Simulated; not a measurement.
# Run report: MgTl, phonon calculation

The run: phonon calculation of MgTl (Pm-3m, 2 atoms in the cell). Method and program: DFT LDA, scalar-relativistic, plane waves, PAW, no spin polarisation.

The structure derives from an entry of the Crystallography Open Database. It belongs to a series of runs on one base structure; here: phonons at volume × 1.02. Figures and captions count atoms from 1; the log counts them from 0 in places.

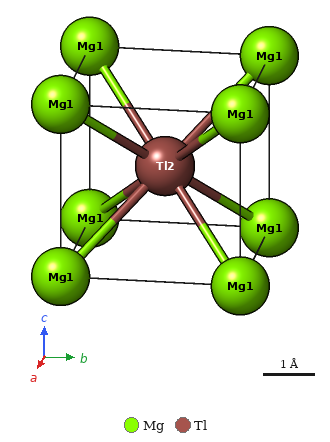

**Figure 1.** The structure as given in the input (ball-and-stick view of the cell of the calculation, seen at an oblique angle; atoms are numbered from 1 in the order of the input). An atom can appear more than once, as a periodic image.

Results in brief:

- outcome: converged
- space group (tolerance 0.01 Å): Pm-3m (221)
- electrons treated: 23
- free energy: −13048.4399 eV
- Fermi energy: 9.457 eV
- gap on the k-point mesh: none (metallic)
- hardware: 1 thread of Arm Neoverse V1, 24 GiB of memory available, shared host
- wall time: 39 s
- peak memory: 0.63 GiB

Notes:

Results are sensitive to the k-point mesh. Spin–orbit coupling is left out, which matters for Tl.

The input:
```yaml
crystal:
  lattice:
    - [3.5933362605, 0.0, 0.0]
    - [0.0, 3.5933362605, 0.0]
    - [0.0, 0.0, 3.5933362605]
  atoms:
    - { symbol: Mg, position: [0.0, 0.0, 0.0] }
    - { symbol: Tl, position: [0.5, 0.5, 0.5] }
basis:
  ecutwfc: 420
kpoints:
  mp_grid: { grid: [12, 12, 12] }
hamiltonian:
  xc: lda
scf:
  occupations: { method: fermi_dirac, width: 0.15 }
output:
  eigenvalues: true
phonons:
  method: dfpt
  eigenvectors: true
```

Command:
```bash
dft run input.yaml --threads 1 --pin off --max-ram 3072MiB --backend cpu --events-out ev --progress --plain --runs-dir out
```

Output:
```
Engine: dft, aarch64-unknown-linux-gnu
Pseudopotentials: kind: paw
Pseudopotential: Mg, paw, valence charge 10, recommended cutoff 420 eV (normal), Mg.paw
Pseudopotential: Tl, paw, valence charge 13, recommended cutoff 420 eV (normal), Tl.paw
Functional definition: SPW92
  exchange = slater_x
  correlation = pw_c
Crystal: 2 atoms, lattice volume = 46.397 Å³
Basis set: ecut = 420 eV, 925 PW (Γ), exchange–correlation on 50×50×50 points (8 copies of the dense FFT grid, shifted against one another)
Bands: 16, of which v1, the nominal top of the filled ones, is band 12 counted from 1 (11 counted from 0)
Symmetry: 48 space group operations
k-points: 196 of 1728 (irreducible under 8 space group operations, time reversal used)
Non-local potential: Mg, projectors of the file, l = 0: 3, l = 1: 2, l = 2: 1
Non-local potential: Tl, projectors of the file, l = 0: 2, l = 1: 2, l = 2: 2, l = 3: 1
PAW form: soft (Blöchl's): semilocal exchange-correlation on the pseudo side does not see the compensation charge
PAW frozen core: Mg, regenerated for the run's functional, and the local potential with it (the file was generated under x = pbe(κ = 0.804, μ = 0.2195149727645171), c = pbe(β = 0.06672455060314922))
PAW frozen core: Tl, regenerated for the run's functional, and the local potential with it (the file was generated under x = pbe(κ = 0.804, μ = 0.2195149727645171), c = pbe(β = 0.06672455060314922))
PAW one-centre angular grid: Mg, 110 points (default); XC on 64 Gauss nodes
PAW one-centre angular grid: Tl, 590 points (default); XC on 64 Gauss nodes
Initial density: superposition of atomic densities (neutral atoms: chi_scale 0, normalization atom), corrected by the library's trained network
Initial wavefunctions: pseudopotential atomic-orbital guess
Functional: x = slater, c = lda
SCF iter   1: F=—  HF=-13048.449448 eV  |F-HF|=—  |Δ(HF+E_count)|=         —  Δρ=6.31e-3  dr2=1.33e-2  ethr=1.77e-3  ⟨swp⟩=5.2  Hψ=15280  notcnv=0
preconditioner: auto → none  [metal: Δε(μ)=0.108 eV  Ē_g=13.775 eV  σ=0.150 eV  W_gap=0.17  n_scr=6 (ndim 8)  ℏωp=21.1 eV  f_vac=0.000  D(μ)=0.74/eV (n_scr^D=0)  sad-step TF]
SCF iter   2: F=—  HF=-13048.441610 eV  |F-HF|=—  |Δ(HF+E_count)|=   7.84e-3  Δρ=2.81e-3  dr2=3.86e-3  ethr=5.80e-5  ⟨swp⟩=2.3  Hψ=5967  notcnv=0
SCF iter   3: F=—  HF=-13048.439867 eV  |F-HF|=—  |Δ(HF+E_count)|=   1.74e-3  Δρ=3.76e-4  dr2=5.27e-5  ethr=1.68e-5  ⟨swp⟩=2.0  Hψ=5165  notcnv=0
SCF iter   4: F=—  HF=-13048.439858 eV  |F-HF|=—  |Δ(HF+E_count)|=   9.43e-6  Δρ=1.13e-4  dr2=4.55e-6  ethr=2.29e-7  ⟨swp⟩=2.0  Hψ=5367  notcnv=0
SCF iter   5: F=—  HF=-13048.439859 eV  |F-HF|=—  |Δ(HF+E_count)|=   1.20e-6  Δρ=2.88e-5  dr2=3.75e-7  ethr=1.98e-8  ⟨swp⟩=2.0  Hψ=4615  notcnv=0
SCF iter   6: F=—  HF=-13048.439858 eV  |F-HF|=—  |Δ(HF+E_count)|=   9.88e-7  Δρ=8.65e-6  dr2=6.78e-8  ethr=1.63e-9  ⟨swp⟩=2.0  Hψ=4622  notcnv=0
SCF iter   7: F=—  HF=-13048.439858 eV  |F-HF|=—  |Δ(HF+E_count)|=   2.43e-8  Δρ=2.53e-6  dr2=5.98e-9  ethr=2.95e-10  ⟨swp⟩=2.5  Hψ=4956  notcnv=0
SCF iter   8: F=—  HF=-13048.439858 eV  |F-HF|=—  |Δ(HF+E_count)|=   2.47e-9  Δρ=2.98e-7  dr2=7.60e-11  ethr=2.60e-11  ⟨swp⟩=2.2  Hψ=4511  notcnv=0
SCF iter   9: F=-13048.439858 eV  HF=-13048.439858 eV  |F-HF|=9.09e-12  |Δ(HF+E_count)|=  3.46e-11  Δρ=2.17e-8  dr2=3.29e-13  ethr=1.00e-12  ⟨swp⟩=6.1  Hψ=12924  notcnv=0
SCF 1 converged in 9 iterations: F = -13048.439858 eV  dr2 = 3.29e-13
  greatest PAW one-centre occupation: 1.000 electrons in one spin orbital (limit 2), on the Mg atom at site 0 (counted from 0), in its partial waves of l = 0
DFPT response loops at Γ: preconditioner auto → Kerker (q_TF=auto, 2.427 Å⁻¹) (partly filled bands, converged f_vac=0.000); β = 1.00, the filter's whole step (`scf.mixing.beta` (0.50) is not read by the response loops under this deck's `scf.mixing.preconditioner`; to damp them name `kerker` or `kerker_dos`, under which they read `scf.mixing.beta`, and type it under 1.00, their step now; both keys bind the ground state too); Broyden in place of MSR1
SCF converged after 9 iterations
Free energy (F): -13048.439858 eV
Harris-Foulkes:  -13048.439858 eV  (|F-HF|=9.09e-12)
Internal energy: -13048.383860 eV  (E = F + TS)
E sigma→0 (E₀):  -13048.411859 eV
Entropy (-TS):   -0.055998 eV (-27.999 meV/atom)
Fermi energy:    9.457386 eV
--- Per-component energies (eV) ---
  E_band       = -330.612279
  E_kinetic    = 410.450597
  E_local      = -2389.833060  (includes V_loc(G=0)·N_el)
  E_nonlocal   = 417.385531
  E_hartree    = 858.827273
  E_xc         = -258.070676
  E_vxc        = -181.062069  (∫ρ·V_xc dr)
  E_paw        = -10140.123549  (= ΣΔE_a)
  E_vpaw       = -305.207840  (= ΣTr[D̂ρ^β])
  E_aug_tail   = 0.000033  (compensation charges beyond the density's cutoff)
  E_ewald      = -1947.028927
  E_core_change = 0.008919  (= ΣΔE_core)
  E_smearing   = -0.055998  (= −TS)
  E_closure    = -0.000000  (closes the sum)
  Σ components = -13048.439858   (vs F -13048.439858, Δ=0.00e0)
--- Band table (eV; the first three rows and the last of 196) ---
  k-point 0: bands = ["-66.4619", "-33.8868", "-33.8868", "-33.8868", "-2.3748", "-2.3748", "-1.9847", "-1.9847", "-1.9847", "-0.3855", "11.8874", "11.8874", "11.8874", "13.0445", "14.8725", "14.8725"]
  k-point 1: bands = ["-66.4618", "-33.8871", "-33.8868", "-33.8868", "-2.3722", "-2.3533", "-1.9944", "-1.9944", "-1.9836", "-0.3021", "10.7317", "11.9825", "11.9825", "13.5595", "14.9066", "15.6985"]
  k-point 2: bands = ["-66.4618", "-33.8879", "-33.8868", "-33.8868", "-2.3652", "-2.2969", "-2.0210", "-2.0210", "-1.9807", "-0.0496", "9.0926", "12.2616", "12.2616", "13.9201", "15.0064", "17.5325"]
  k-point 195: bands = ["-66.4614", "-33.8903", "-33.8903", "-33.8903", "-2.3219", "-2.3219", "-2.3219", "-1.7644", "-1.7644", "5.7694", "9.1104", "9.1104", "9.1104", "11.6202", "11.6202", "11.6202"]
--- Phonons (Γ-DFPT): 2 representative perturbations + reference, on 196 of 1728 k-points (Σ response iterations 6) ---
  k mesh reduced under 8 symmetry operations, with k and −k counted as one. Each operation leaves every solved perturbation unchanged. A smaller set is not used because it would not reduce the number of displacements times k-points to solve
  ASR residual: 2.753e-5 → 0.000e0 eV/Å²; symmetrization residual: 5.881e-6 eV/Å²
  ASR residual per site (eV/Å²): 2.75e-5 5.45e-6
  Γ frequencies (cm⁻¹): 0.00 0.00 0.00 145.80 145.80 145.80
  non-analytic LO–TO correction: not included (Born effective charges unavailable; polar crystals: no LO–TO splitting at Γ)
```

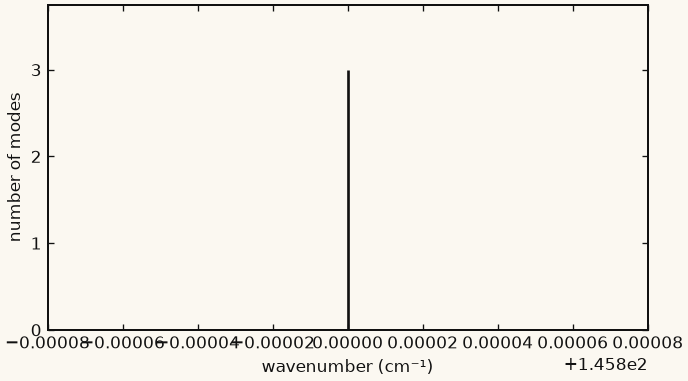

**Figure 2.** Optical phonons at the zone centre (no LO–TO term); neighbouring modes closer than 3 cm⁻¹ are counted in one stick. 3 modes from 146 to 146 cm⁻¹, none imaginary.
